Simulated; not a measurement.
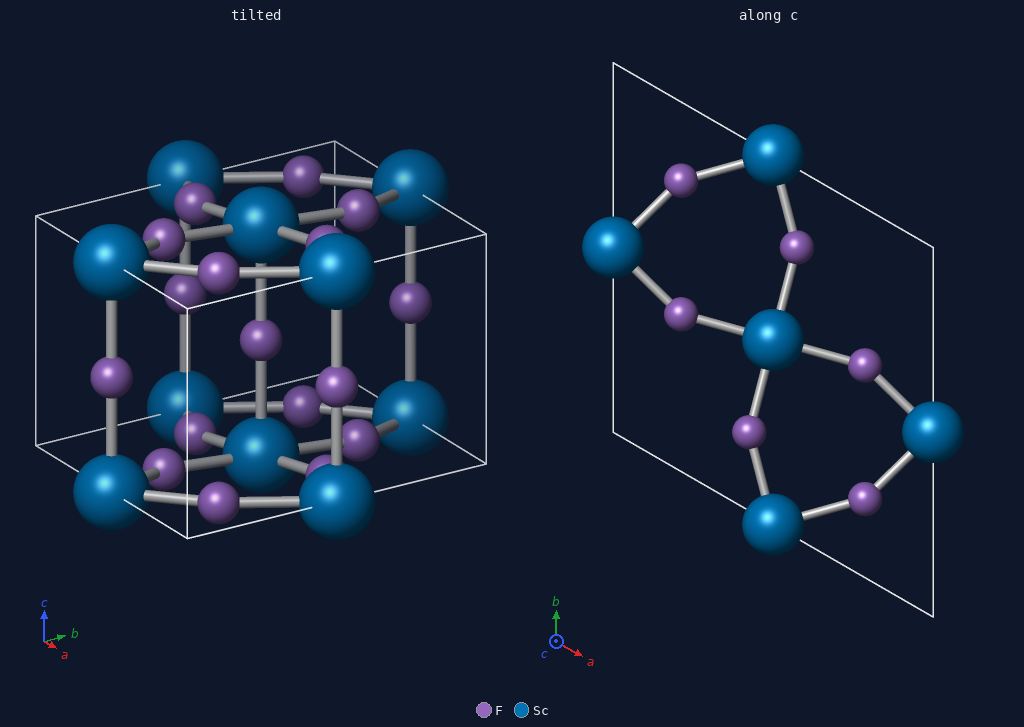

Ball-and-stick representation of a periodic structure, projected slightly off an axis and along the c axis. One conventional unit cell is framed, with atoms on its boundary repeated. Cell: a = 7.90 Å, b = 7.90 Å, c = 4.05 Å, α = 90.00°, β = 90.00°, γ = 120.00°.

The geometry is that of a measured structure from the Crystallography Open Database, scaled to 103.1 % of the listed volume, without relaxation. An electronic-structure calculation with the program was run on it.

### Give a description of the structure.

The formula is ScF₃. The symmetry is that of P6/mmm (No. 191), on a primitive hexagonal lattice. The cell has 12 atoms, namely 3 Sc, 9 F. F is coordinated by two Sc at about 2.0 Å. Around each Sc lie six F in an octahedral arrangement at about 2.0 Å. The bonds build a three-dimensional framework.

Computational set-up: DFT, PAW plane waves, PBEsol, wavefunction cutoff 420 eV, k-points about 0.26 Å⁻¹ apart, Fermi-Dirac smearing of 0.11 eV, no spin polarisation.

### How large a gap does the method give, if there is one?

An insulator at this level, with a gap of 6.11 eV on the k-mesh.

### What does a Bader analysis give?

Sc +2.21 e; F -0.74 e.

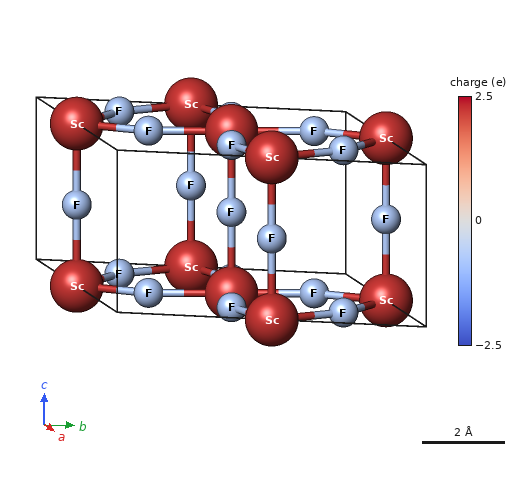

The atoms coloured by those charges. The run's cell of 12 atoms is drawn, so axes and origin can differ from the first picture.

### Does this geometry sit at a stationary point of the energy?

No. The largest force is 0.23 eV/Å, on F. The pressure is -2.7 GPa, so the cell would contract.

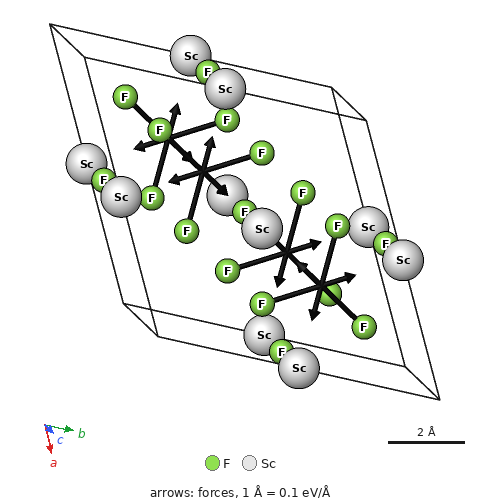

The forces as arrows. The run's cell of 12 atoms is drawn, so axes and origin can differ from the first picture.

The run behind this (12 atoms in its input) needed 90 s of wall time on one thread (processor not recorded). The program was a development build.
